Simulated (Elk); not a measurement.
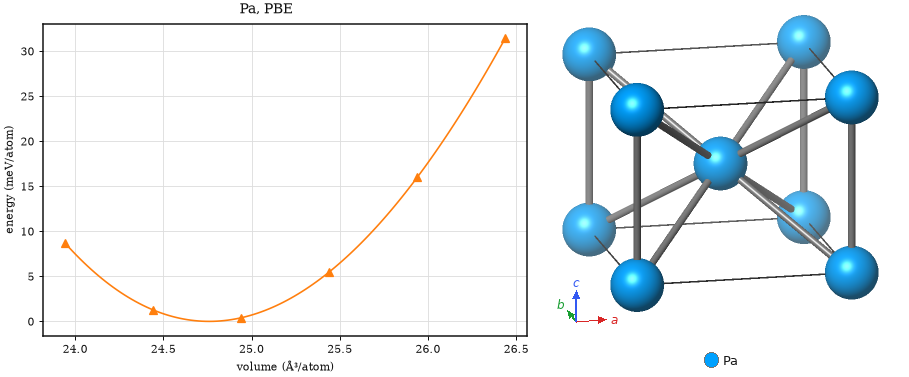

How it was computed, with Elk 11.2.3 (patched build): all-electron LAPW DFT, no spin polarisation; energies at scaled volumes of the given cell, shape and fractions fixed, counted from the fit's minimum, third-order Birch-Murnaghan fit. Level: PBE.

k mesh 11×11×11; occupations Fermi–Dirac; smearing width 0.05 eV; potentials APW+lo converged; program settings rgkmax 10.

Cell as given: a = 3.213 Å, b = 3.213 Å, c = 3.213 Å, α = 104.71°, β = 104.71°, γ = 119.49°; 1 atom.

Energy against volume for Pa, space group I4/mmm (No. 139). The conventional cell is drawn beside the plot.

A third-order Birch–Murnaghan fit gives V0 = 24.76 Å³/atom, B0 = 98.1 GPa and B′ = 3.7. The energy is 8.68 meV/atom at volume 23.94 Å³/atom and 31.41 meV/atom at 26.44 Å³/atom; the lowest computed point is at volume 24.94 Å³/atom (0.41 meV/atom).

Note: result moves with the basis; spin-orbit coupling left out, heavy elements; the atomic fractions, and in a volume scan the shape, are frozen while scaling, which makes layered, chain and framework solids too stiff.

The PBE single point behind this took 94 s of wall time on 4 threads of Intel Xeon 6975P-C (Granite Rapids). Launch command: `OMP_NUM_THREADS=4 elk`. The host was shared with other jobs, which can slow a run.
